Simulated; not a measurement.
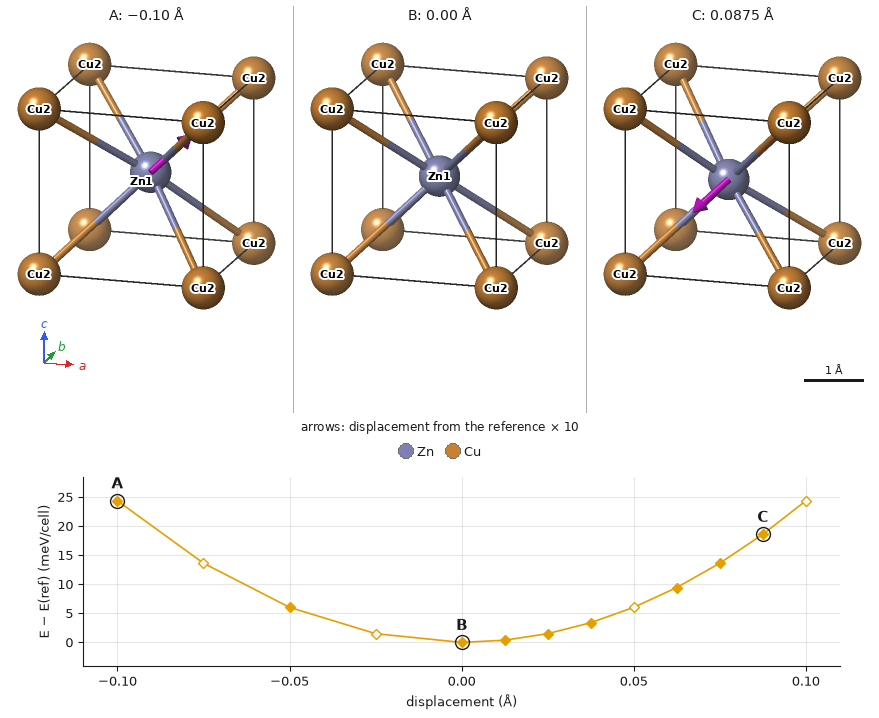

Energy scan for a crystal of ZnCu (Pm-3m), in which the whole Zn sublattice is shifted rigidly, towards the nearest copy of atom 2 (Cu) at 2.550 Å, all else fixed. The lettered frames are marked on the plot. Hollow markers are points alike by symmetry, not computed again. Style: ball-and-stick. Shown: the cell of the calculation, slightly off an axis. Purple arrows: displacements from the reference.

These are results of DFT PBE, scalar-relativistic, plane waves, PAW, not measurements. (plane-wave cutoff 420 eV; k-point mesh 16 × 16 × 16; occupations gaussian; smearing width 0.15 eV; no spin polarisation). Energies (free energies at the smearing named) are counted from the cell as listed in its source, which wasn't relaxed.

Read off the main features of the energy profile.

Of the computed points the lowest is at the displacement 0.00 Å, 0.0 meV/cell. At the ends of the scan the energy is 24.4 meV/cell (−0.10 Å) and 24.4 meV/cell (0.10 Å). A fit over the points gives a curvature at zero of about 4.8 eV/Å² per cell. The well is symmetric. At the highest point the shortest interatomic distance is 2.45 Å, against 2.55 Å in the reference. The distortion takes the space group from Pm-3m to R3m.

Timing: 9 of the runs behind this (PBE single point; inputs of 2 atoms) needed 5 to 23 s of wall time each (median 21 s), on one thread of Arm Neoverse V1. Launch command: `dft run input.yaml --threads 1 --pin off --max-ram 2560MiB --backend cpu --events-out ev --progress --plain --runs-dir out`. The hosts were shared with other jobs. The program was a development build.
